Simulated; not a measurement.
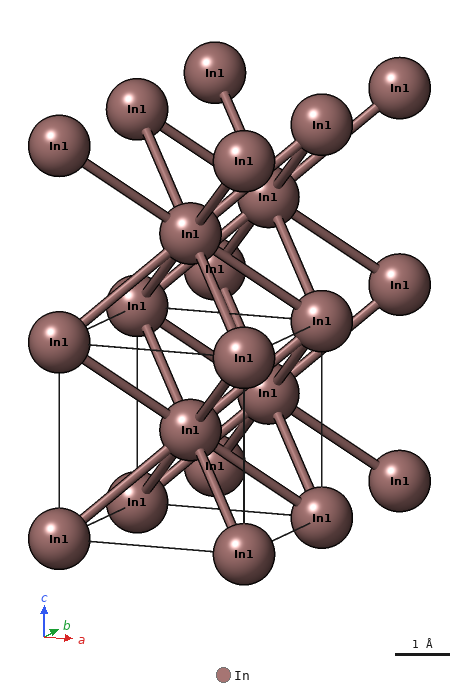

The starting point is a symmetric starting cell of In. The picture is a ball-and-stick view of the conventional cell (2 times the calculation's cell), repeated 1 × 2 × 2 with one cell outlined, seen slightly off an axis. Lengths and directions refer to the drawn axes.

Theory: DFT PBEsol, scalar-relativistic, plane waves, PAW. Set-up: plane-wave cutoff 420 eV; k-point mesh 16 × 16 × 16; occupations gaussian; smearing width 0.1 eV; no spin polarisation.

Change: All lengths are scaled by +1.8 % (volume +5.4 %), the atoms keeping their fractional coordinates. No relaxation follows. The starting cell wasn't computed here and needn't be at equilibrium, so the pressure needn't be due to the change alone.

The input:
```yaml
crystal:
  lattice:
    - [-1.9160718398, 1.9160718398, 1.9160718398]
    - [1.9160718398, -1.9160718398, 1.9160718398]
    - [1.9160718398, 1.9160718398, -1.9160718398]
  atoms:
    - { symbol: In, position: [0.0, 0.0, 0.0] }
basis:
  ecutwfc: 420
kpoints:
  mp_grid: { grid: [16, 16, 16] }
hamiltonian:
  xc: pbesol
scf:
  occupations: { method: gaussian, width: 0.1 }
output:
  forces: true
  stress: true
  eigenvalues: true
  populations: true
```

Run as
```bash
dft run input.yaml --threads 1 --pin off --max-ram 1331MiB --backend cpu --events-out ev --progress --plain --runs-dir out
```

### What is the effect?

The pressure is −2.9 GPa (not all of it need come from the change, since the unchanged cell can be under pressure at this level too). All forces vanish by symmetry. Near-neighbour distances before and after: In–In 3.261 → 3.319 Å. The space group stays Im-3m (No. 229).

Drawn alike, the variant:

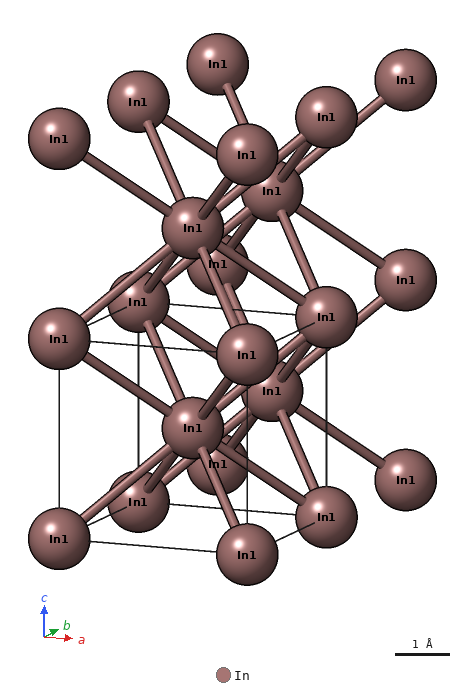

The PBEsol single point behind this needed 4.3 s of wall time on one thread (processor not recorded). The program was a development build.
